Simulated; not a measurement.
## Run report: ZnS, geometry relaxation

ZnS (F-43m, 2 atoms in the cell), computed with DFT PBE, scalar-relativistic, plane waves, PAW, no spin polarisation.

The structure derives from a Materials Project entry.

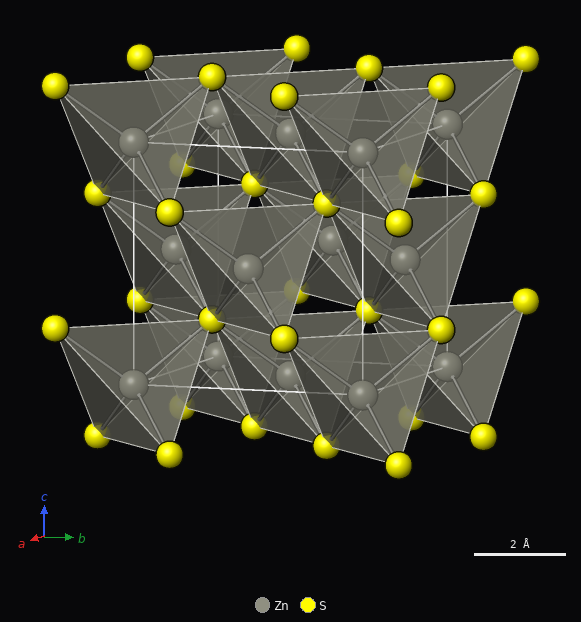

**Figure 1.** The starting structure (polyhedral view of the cell 4 times as large as that of the calculation, set on its symmetry axes, seen slightly off an axis; polyhedra are completed across the faces of the cell).

Key numbers:

```json
{"quantity": "outcome", "value": "converged"}
{"quantity": "space group (tolerance 0.01 Å)", "value": "F-43m (216)"}
{"quantity": "electrons treated", "value": "18"}
{"quantity": "free energy", "value": "−4222.7344 eV"}
{"quantity": "Fermi energy", "value": "6.523 eV"}
{"quantity": "gap on the k-point mesh", "value": "2.02 eV"}
{"quantity": "pressure", "value": "0.05 GPa"}
{"quantity": "final volume", "value": "40.30 Å³"}
{"quantity": "largest force (length of the vector) at the end", "value": "under 0.001 eV/Å"}
{"quantity": "final cell", "value": "a = 3.848 Å, b = 3.848 Å, c = 3.848 Å, α = 60.00°, β = 60.00°, γ = 60.00°"}
{"quantity": "hardware", "value": "4 threads of Arm Neoverse N1, 98 GiB of memory available, shared host"}
{"quantity": "wall time", "value": "6.7 s (CPU time 24 s)"}
{"quantity": "peak memory", "value": "0.35 GiB"}
```

Input:
```yaml
crystal:
  lattice:
    - [0.0, 2.6936828773, 2.6936828773]
    - [2.6936828773, 0.0, 2.6936828773]
    - [2.6936828773, 2.6936828773, 0.0]
  atoms:
    - { symbol: Zn, position: [0.0, 0.0, 0.0] }
    - { symbol: S, position: [0.25, 0.25, 0.25] }
basis:
  ecutwfc: 420
kpoints:
  mp_grid: { grid: [10, 10, 10] }
hamiltonian:
  xc: pbe
scf:
  occupations: { method: gaussian, width: 0.02 }
output:
  forces: true
  stress: true
  eigenvalues: true
  write_density: true
  write_potential: true
  elf: true
  volumetric_format: npy
relax:
  adjacent_minimum: "off"
  f_tol: 0.005
  max_steps: 80
  cell: { stress_tol: 0.05 }
```

Command:
```bash
dft run input.yaml --threads 4 --pin off --max-ram 8192MiB --backend cpu --events-out ev --progress --plain --runs-dir out
```

What the program printed:
```
Engine: dft, aarch64-unknown-linux-gnu
Pseudopotentials: kind: paw
Pseudopotential: Zn, paw, valence charge 12, recommended cutoff 420 eV (normal), Zn.paw
Pseudopotential: S, paw, valence charge 6, recommended cutoff 420 eV (normal), S.paw
Functional definition: PBE
  parameter kappa = 0.804
  parameter beta = 0.06672455060314922
  exchange = pbe_x(kappa = kappa, mu = beta*pi^2/3)
  correlation = pbe_c(beta = beta)
Crystal: 2 atoms, lattice volume = 39.090 Å³
Basis set: ecut = 420 eV, 749 PW (Γ), exchange–correlation on 54×54×54 points (8 copies of the dense FFT grid, shifted against one another)
Bands: 13, of which v1, the nominal top of the filled ones, is band 9 counted from 1 (8 counted from 0)
Symmetry: 24 space group operations
Space group: F-43m (ITA 216), of the structure as read, at distance tolerance 3.4e-5 Å
k-points: 47 of 1000 (time reversal used)
Non-local potential: Zn, projectors of the file, l = 0: 2, l = 1: 2, l = 2: 3, l = 3: 1
Non-local potential: S, projectors of the file, l = 0: 2, l = 1: 2, l = 2: 2
PAW form: soft (Blöchl's): semilocal exchange-correlation on the pseudo side does not see the compensation charge
PAW one-centre angular grid: Zn, 590 points (default); XC on 64 Gauss nodes
PAW one-centre angular grid: S, 110 points (default); XC on 64 Gauss nodes
Initial density: superposition of atomic densities (neutral atoms: chi_scale 0, normalization atom), corrected by the library's trained network
Initial wavefunctions: pseudopotential atomic-orbital guess
Functional: x = pbe(κ = 0.804, μ = 0.2195149727645171), c = pbe(β = 0.06672455060314922)
SCF iter   1: F=—  HF=-4222.725482 eV  |F-HF|=—  |Δ(HF+E_count)|=         —  Δρ=6.00e-4  dr2=1.80e-4  ethr=1.77e-3  ⟨swp⟩=5.8  Hψ=3699  notcnv=0
preconditioner: auto → none  [insulator: Δε(μ)=2.142 eV  Ē_g=12.247 eV  σ=0.020 eV  W_gap=1.00  n_scr=14 (ndim 8)  ℏωp=25.2 eV  f_vac=0.025  D(μ)=0.00/eV (n_scr^D=0)  ε∞_Penn≈5.2]
SCF iter   2: F=—  HF=-4222.725694 eV  |F-HF|=—  |Δ(HF+E_count)|=   2.12e-4  Δρ=5.26e-4  dr2=5.00e-5  ethr=9.98e-7  ⟨swp⟩=2.5  Hψ=1560  notcnv=0
SCF iter   3: F=—  HF=-4222.725721 eV  |F-HF|=—  |Δ(HF+E_count)|=   2.76e-5  Δρ=1.51e-4  dr2=6.38e-6  ethr=2.78e-7  ⟨swp⟩=2.0  Hψ=984  notcnv=0
SCF iter   4: F=—  HF=-4222.725731 eV  |F-HF|=—  |Δ(HF+E_count)|=   9.30e-6  Δρ=6.94e-5  dr2=9.56e-7  ethr=3.55e-8  ⟨swp⟩=2.0  Hψ=987  notcnv=0
SCF iter   5: F=—  HF=-4222.725734 eV  |F-HF|=—  |Δ(HF+E_count)|=   3.04e-6  Δρ=3.24e-5  dr2=2.69e-7  ethr=5.31e-9  ⟨swp⟩=2.0  Hψ=1034  notcnv=0
SCF iter   6: F=-4222.725734 eV  HF=-4222.725734 eV  |F-HF|=8.43e-9  |Δ(HF+E_count)|=   4.72e-7  Δρ=3.64e-6  dr2=2.30e-9  ethr=5.56e-10  ⟨swp⟩=9.1  Hψ=4576  notcnv=0
SCF 1 converged in 6 iterations: F = -4222.725734 eV  dr2 = 2.30e-9
  greatest PAW one-centre occupation: 0.983 electrons in one spin orbital (limit 2), on the Zn atom at site 0 (counted from 0), in its partial waves of l = 2
relax step   1: F+E_penalty+E_count = -4222.72573426 eV  Δ(F+E_penalty+E_count) = +0.000e0 eV  max|allowed force component| = 1.850e-16 eV/Å  Δτ_max = 0.0000 Å  P = +2.319 GPa  Ω = 39.090 Å³  (6 SCF iters, dr2 threshold 1.00e-7 eV, accepted)
Crystal: 2 atoms, lattice volume = 39.778 Å³
Initial density: handed on by an earlier stage of this run
Initial wavefunctions: those handed on with the density
iter 1 solved again at ethr=1.41e-6 eV; its pass at ethr=3.10e-3 eV (dr2=2.55e-4 eV) is discarded
SCF iter   1: F=—  HF=-4222.732508 eV  |F-HF|=—  |Δ(HF+E_count)|=         —  Δρ=7.95e-4  dr2=2.33e-4  ethr=1.41e-6  ⟨swp⟩=2.0  Hψ=4587  notcnv=0
preconditioner: auto → none  [insulator: Δε(μ)=2.073 eV  Ē_g=12.162 eV  σ=0.020 eV  W_gap=1.00  n_scr=14 (ndim 8)  ℏωp=25.0 eV  f_vac=0.029  D(μ)=0.00/eV (n_scr^D=0)  ε∞_Penn≈5.2]
SCF iter   2: F=—  HF=-4222.732475 eV  |F-HF|=—  |Δ(HF+E_count)|=   3.32e-5  Δρ=2.74e-4  dr2=3.22e-5  ethr=1.30e-6  ⟨swp⟩=3.0  Hψ=1032  notcnv=0
SCF iter   3: F=—  HF=-4222.732488 eV  |F-HF|=—  |Δ(HF+E_count)|=   1.35e-5  Δρ=2.65e-4  dr2=1.48e-5  ethr=1.79e-7  ⟨swp⟩=2.0  Hψ=987  notcnv=0
SCF iter   4: F=—  HF=-4222.732486 eV  |F-HF|=—  |Δ(HF+E_count)|=   1.99e-6  Δρ=3.20e-5  dr2=3.49e-7  ethr=8.22e-8  ⟨swp⟩=2.0  Hψ=963  notcnv=0
SCF iter   5: F=-4222.732486 eV  HF=-4222.732486 eV  |F-HF|=2.38e-8  |Δ(HF+E_count)|=   6.51e-8  Δρ=1.22e-5  dr2=3.53e-8  ethr=1.11e-9  ⟨swp⟩=9.9  Hψ=4748  notcnv=0
SCF 2 converged in 5 iterations: F = -4222.732486 eV  dr2 = 3.53e-8
  Residual-converged pass: ⟨swp⟩=1.0  Hψ=799  notcnv=0  max |occ|·‖R‖ = 7.0e-9 eV (tolerance 1.0e-8 eV)  dr2=3.53e-8  dr2_onsite=1.12e-8  max |Δocc| = 0.0e0
relax step   2: F+E_penalty+E_count = -4222.73248638 eV  Δ(F+E_penalty+E_count) = -6.752e-3 eV  max|allowed force component| = 7.401e-17 eV/Å  Δτ_max = 0.0000 Å  P = +0.982 GPa  Ω = 39.778 Å³  energy of the carried Pulay correction = -2.885e-4 eV  (5 SCF iters, dr2 threshold 2.00e-7 eV, accepted)
Crystal: 2 atoms, lattice volume = 40.299 Å³
iter 1 solved again at ethr=9.88e-7 eV; its pass at ethr=3.10e-3 eV (dr2=1.78e-4 eV) is discarded
SCF iter   1: F=—  HF=-4222.733933 eV  |F-HF|=—  |Δ(HF+E_count)|=         —  Δρ=5.64e-4  dr2=1.21e-4  ethr=9.88e-7  ⟨swp⟩=2.0  Hψ=4396  notcnv=0
preconditioner: auto → none  [insulator: Δε(μ)=2.017 eV  Ē_g=12.099 eV  σ=0.020 eV  W_gap=1.00  n_scr=14 (ndim 8)  ℏωp=24.8 eV  f_vac=0.030  D(μ)=0.00/eV (n_scr^D=0)  ε∞_Penn≈5.2]
SCF iter   2: F=—  HF=-4222.733930 eV  |F-HF|=—  |Δ(HF+E_count)|=   3.58e-6  Δρ=2.04e-4  dr2=1.70e-5  ethr=6.72e-7  ⟨swp⟩=3.0  Hψ=1022  notcnv=0
SCF iter   3: F=—  HF=-4222.733933 eV  |F-HF|=—  |Δ(HF+E_count)|=   2.74e-6  Δρ=1.89e-4  dr2=8.18e-6  ethr=9.42e-8  ⟨swp⟩=2.0  Hψ=987  notcnv=0
SCF iter   4: F=—  HF=-4222.733931 eV  |F-HF|=—  |Δ(HF+E_count)|=   1.39e-6  Δρ=2.39e-5  dr2=1.75e-7  ethr=1.11e-9  ⟨swp⟩=7.2  Hψ=4388  notcnv=0
SCF iter   5: F=-4222.733931 eV  HF=-4222.733931 eV  |F-HF|=1.52e-8  |Δ(HF+E_count)|=   3.85e-8  Δρ=8.97e-6  dr2=1.95e-8  ethr=9.73e-10  ⟨swp⟩=9.8  Hψ=4645  notcnv=0
SCF 3 converged in 5 iterations: F = -4222.733931 eV  dr2 = 1.95e-8
relax step   3: F+E_penalty+E_count = -4222.73393121 eV  Δ(F+E_penalty+E_count) = -1.445e-3 eV  max|allowed force component| = 5.320e-17 eV/Å  Δτ_max = 0.0000 Å  P = +0.050 GPa  Ω = 40.299 Å³  energy of the carried Pulay correction = -5.037e-4 eV  (5 SCF iters, dr2 threshold 2.00e-7 eV, accepted)
Initial wavefunctions: pseudopotential atomic-orbital guess (no wavefunctions were taken with the density)
iter 1 solved again at ethr=2.06e-7 eV; its pass at ethr=3.10e-3 eV (dr2=3.70e-5 eV) is discarded
SCF iter   1: F=—  HF=-4222.734071 eV  |F-HF|=—  |Δ(HF+E_count)|=         —  Δρ=1.74e-4  dr2=5.34e-7  ethr=2.06e-7  ⟨swp⟩=3.0  Hψ=5301  notcnv=0
preconditioner: auto → none  [insulator: Δε(μ)=2.018 eV  Ē_g=12.098 eV  σ=0.020 eV  W_gap=1.00  n_scr=14 (ndim 8)  ℏωp=24.8 eV  f_vac=0.029  D(μ)=0.00/eV (n_scr^D=0)  ε∞_Penn≈5.2]
SCF iter   2: F=—  HF=-4222.734339 eV  |F-HF|=—  |Δ(HF+E_count)|=   2.68e-4  Δρ=1.03e-4  dr2=7.73e-7  ethr=2.97e-9  ⟨swp⟩=2.0  Hψ=1022  notcnv=0
SCF iter   3: F=—  HF=-4222.734413 eV  |F-HF|=—  |Δ(HF+E_count)|=   7.43e-5  Δρ=3.63e-5  dr2=1.67e-7  ethr=2.97e-9  ⟨swp⟩=2.0  Hψ=989  notcnv=0
SCF iter   4: F=—  HF=-4222.734423 eV  |F-HF|=—  |Δ(HF+E_count)|=   9.68e-6  Δρ=6.12e-6  dr2=1.97e-9  ethr=9.29e-10  ⟨swp⟩=2.0  Hψ=987  notcnv=0
SCF iter   5: F=—  HF=-4222.734423 eV  |F-HF|=—  |Δ(HF+E_count)|=   3.35e-7  Δρ=7.25e-7  dr2=5.52e-11  ethr=1.10e-11  ⟨swp⟩=2.6  Hψ=1065  notcnv=0
SCF iter   6: F=-4222.734423 eV  HF=-4222.734423 eV  |F-HF|=1.09e-11  |Δ(HF+E_count)|=   4.38e-9  Δρ=9.18e-8  dr2=3.25e-12  ethr=1.00e-12  ⟨swp⟩=5.6  Hψ=2556  notcnv=0
SCF 4 converged in 6 iterations: F = -4222.734423 eV  dr2 = 3.25e-12
relax step   4: F+E_penalty+E_count = -4222.73442299 eV  Δ(F+E_penalty+E_count) = -4.918e-4 eV  max|allowed force component| = 1.041e-16 eV/Å  Δτ_max = 0.0000 Å  P = +0.049 GPa  Ω = 40.299 Å³  stress off target by 4.93e-2 GPa  SCF on the basis re-selected at this cell (its energy is not comparable with the rows above)  (6 SCF iters)
```

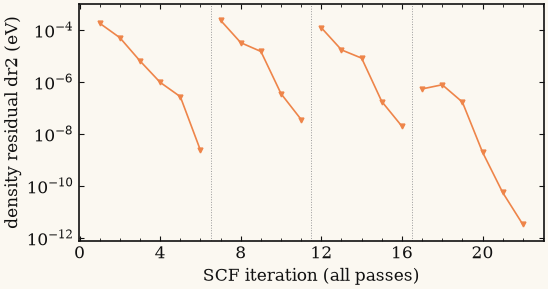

**Figure 2.** Convergence of the self-consistent field: density residual dr2 against the SCF iteration. The dotted lines part the SCF passes of the relaxation: geometry steps, rejected trials and re-solves on a re-selected basis. The passes take 6, 5, 5 and 6 iterations.

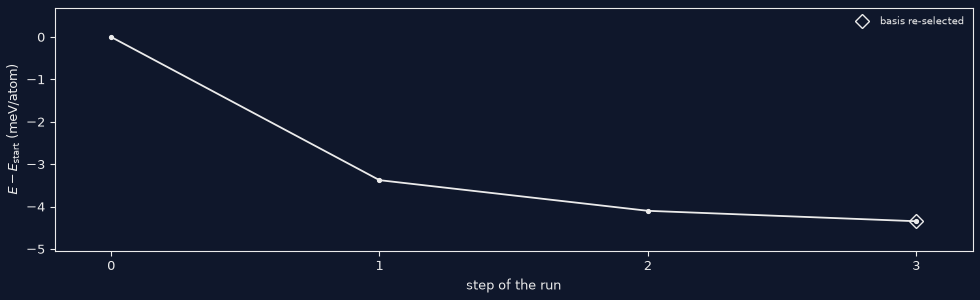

**Figure 3.** Progress of the relaxation, step by step (the first geometry is step 0 here and step 1 in the log).

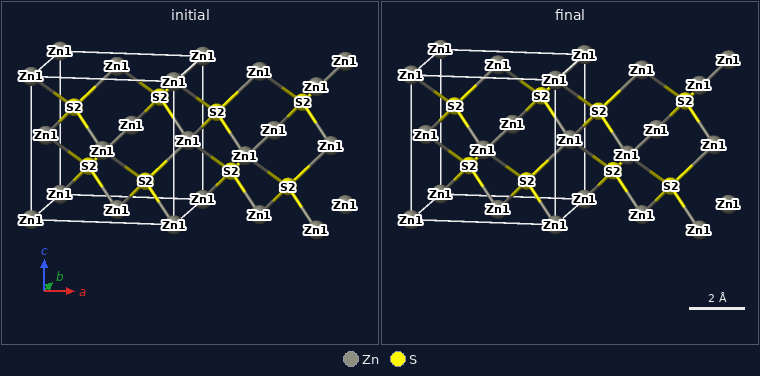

**Figure 4.** Before (left) and after (right) the relaxation, at one scale (ball-and-stick view of the cell 4 times as large as that of the calculation, set on its symmetry axes, repeated 2 × 1 × 1, seen slightly off an axis). After 2 geometry steps the energy has fallen by 4.1 meV per atom. All forces vanish by symmetry, so only the cell relaxes. The pressure goes from 2.32 to 0.05 GPa. No atom moves by more than 0.005 Å relative to the cell. The volume changes by +3.1 %, with a = b = c 5.387 → 5.442 Å (+1.0 %). Distances before and after: Zn1–S2 2.333 → 2.357 Å. The space group stays F-43m (No. 216). A last SCF at the same geometry on a re-selected plane-wave basis shifts the energy by −0.2 meV per atom. (Atoms are counted from 1 in the order of the input.)

```
basis re-selected at this cell: Δ(F+E_penalty+E_count) = -4.918e-4 eV, ΔP = -0.000 GPa vs the last step (what re-selecting the basis moved, of the pressure what is left beyond the Pulay correction that the steps carried, after the strain that the cell walked since its last selection, with what the two solves' SCF thresholds leave and, on support functions, any second-order correction that the steps lacked; it is no measure of the basis error at this ecutwfc). This SCF's stress stands 4.93e-2 GPa from its target on what of the cell is left free (relax.cell.stress_tol is 5.00e-2 GPa) and its largest allowed force component is 1.04e-16 eV/Å (relax.f_tol is 5.00e-3 eV/Å): within both
SCF converged after 6 iterations
Free energy (F): -4222.734423 eV
Harris-Foulkes:  -4222.734423 eV  (|F-HF|=1.09e-11)
Internal energy: -4222.734423 eV  (E = F + TS)
E sigma→0 (E₀):  -4222.734423 eV
Fermi energy:    6.523392 eV
--- Per-component energies (eV) ---
  E_band       = 1.460766
  E_kinetic    = 237.813062
  E_local      = -2054.719717  (includes V_loc(G=0)·N_el)
  E_nonlocal   = 642.901465
  E_hartree    = 858.692608
  E_xc         = -234.120313
  E_vxc        = -139.176972  (∫ρ·V_xc dr)
  E_paw        = -2428.744500  (= ΣΔE_a)
  E_vpaw       = -402.741975  (= ΣTr[D̂ρ^β])
  E_aug_tail   = -0.000348  (compensation charges beyond the density's cutoff)
  E_ewald      = -1244.556680
  E_smearing   = -0.000000  (= −TS)
  E_closure    = 0.000000  (closes the sum)
  Σ components = -4222.734423   (vs F -4222.734423, Δ=0.00e0)
--- Forces (eV/Å), atoms counted from 1 ---
  atom   1  Zn     0.00000000    -0.00000000    -0.00000000
  atom   2  S     -0.00000000     0.00000000     0.00000000
  max |Σ_I F_I| component: 3.70e-17 eV/Å
--- Stress (GPa, compression-positive) ---
        0.049304      -0.000000      -0.000000
       -0.000000       0.049304       0.000000
       -0.000000       0.000000       0.049304
  P = ⅓ Tr σ = 0.0493 GPa (0.493 kbar)
--- Band table (eV; the first three rows and the last of 47) ---
  k-point 0: bands = ["-7.4829", "-0.7397", "-0.7397", "-0.7397", "-0.2644", "-0.2644", "5.5143", "5.5143", "5.5143", "7.5323", "11.8986", "11.8986", "11.8986"]
  k-point 1: bands = ["-7.4101", "-0.7387", "-0.7265", "-0.7265", "-0.2656", "-0.2656", "4.7320", "5.4207", "5.4207", "8.1453", "11.8022", "12.0636", "12.0636"]
  k-point 2: bands = ["-7.2093", "-0.7181", "-0.6939", "-0.6939", "-0.2656", "-0.2656", "3.4020", "5.1931", "5.1931", "8.8097", "12.0028", "12.3938", "12.3938"]
  k-point 46: bands = ["-6.2892", "-0.6199", "-0.4671", "-0.3508", "-0.2654", "0.0984", "1.0283", "2.9124", "2.9264", "10.8240", "11.1630", "13.8052", "14.0391"]
--- Relaxed structure (3 steps of the walk, 3 accepted, 1 SCFs on fresh bases) ---
  F+E_penalty+E_count = -4222.73442299 eV   max|allowed force component| = 1.041e-16 eV/Å   (the final SCF, on the basis selected at the relaxed cell)
  cell:  # Å, volume = 40.2986 Å³
    - [1.9107645123358462e-33, 2.7211543734382966, 2.7211543734382966]
    - [2.7211543734382966, 1.2993198683883751e-33, 2.7211543734382966]
    - [2.7211543734382966, 2.7211543734382966, 7.643058049343386e-34]
  atoms:
    - { symbol: Zn, position: [-2.770548306703801e-34, 3.7238552509459692e-34, 2.949293358749207e-34] }
    - { symbol: S, position: [0.25, 0.25, 0.25] }
```

Trajectory as extended XYZ (Å, eV, eV/Å), 4 frames, from step=1 to step=4:
```
2
Lattice="0.0000 2.6937 2.6937 2.6937 0.0000 2.6937 2.6937 2.6937 0.0000" Properties=species:S:1:pos:R:3:forces:R:3 step=1 energy=-4222.72573 pressure_GPa=2.32
Zn    0.0000    0.0000    0.0000    0.0000   0.0000   0.0000
S     1.3468    1.3468    1.3468    0.0000   0.0000   0.0000
2
Lattice="0.0000 2.7094 2.7094 2.7094 0.0000 2.7094 2.7094 2.7094 0.0000" Properties=species:S:1:pos:R:3:forces:R:3 step=2 energy=-4222.73249 pressure_GPa=0.98
Zn    0.0000    0.0000    0.0000    0.0000   0.0000   0.0000
S     1.3547    1.3547    1.3547    0.0000   0.0000   0.0000
2
Lattice="0.0000 2.7212 2.7212 2.7212 0.0000 2.7212 2.7212 2.7212 0.0000" Properties=species:S:1:pos:R:3:forces:R:3 step=3 energy=-4222.73393 pressure_GPa=0.05
Zn    0.0000    0.0000    0.0000    0.0000   0.0000   0.0000
S     1.3606    1.3606    1.3606    0.0000   0.0000   0.0000
2
Lattice="0.0000 2.7212 2.7212 2.7212 0.0000 2.7212 2.7212 2.7212 0.0000" Properties=species:S:1:pos:R:3:forces:R:3 step=4 energy=-4222.73442 pressure_GPa=0.05
Zn    0.0000    0.0000    0.0000    0.0000   0.0000   0.0000
S     1.3606    1.3606    1.3606    0.0000   0.0000   0.0000
```

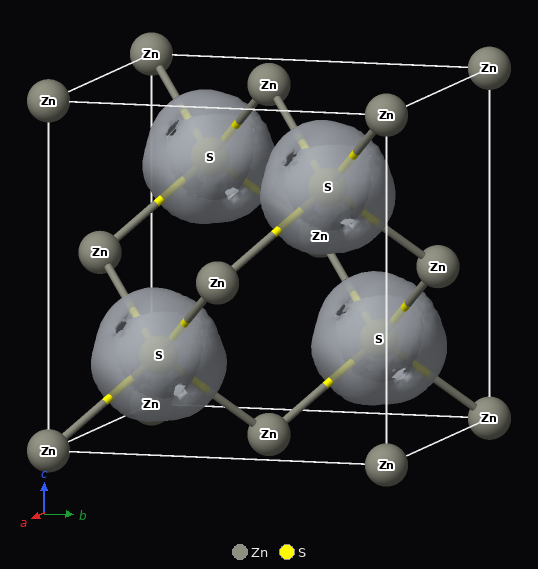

**Figure 5.** Isosurface of the ELF at 0.8 (grey), seen slightly off an axis. Only the valence region is drawn (cores and ρ < 0.01 e/Å³ removed). Sticks mark near contacts. The outline is the cell set on symmetry axes. Profiles from the grid: Zn–S (2.36 Å): the ELF is about 0.55 at the midpoint. The plotted fields are those of the smooth pseudo-waves, so they aren't physical inside the PAW spheres.

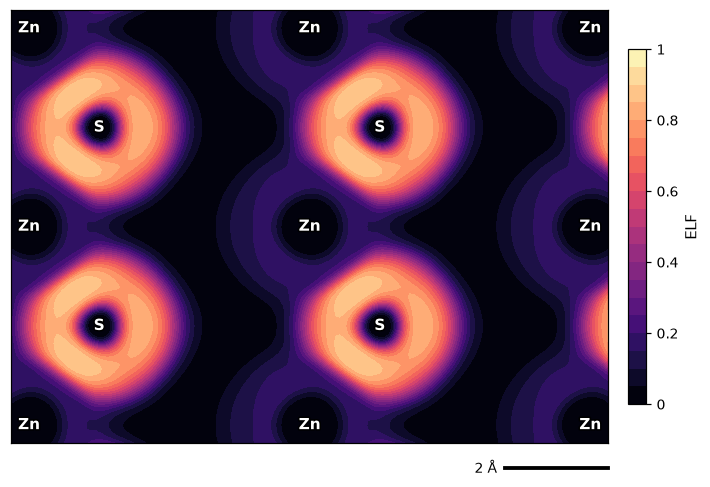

**Figure 6.** ELF on the (101) plane of the conventional cell. The plane passes through Zn and S nuclei. Zn–S (2.36 Å): the ELF is about 0.55 at the midpoint.
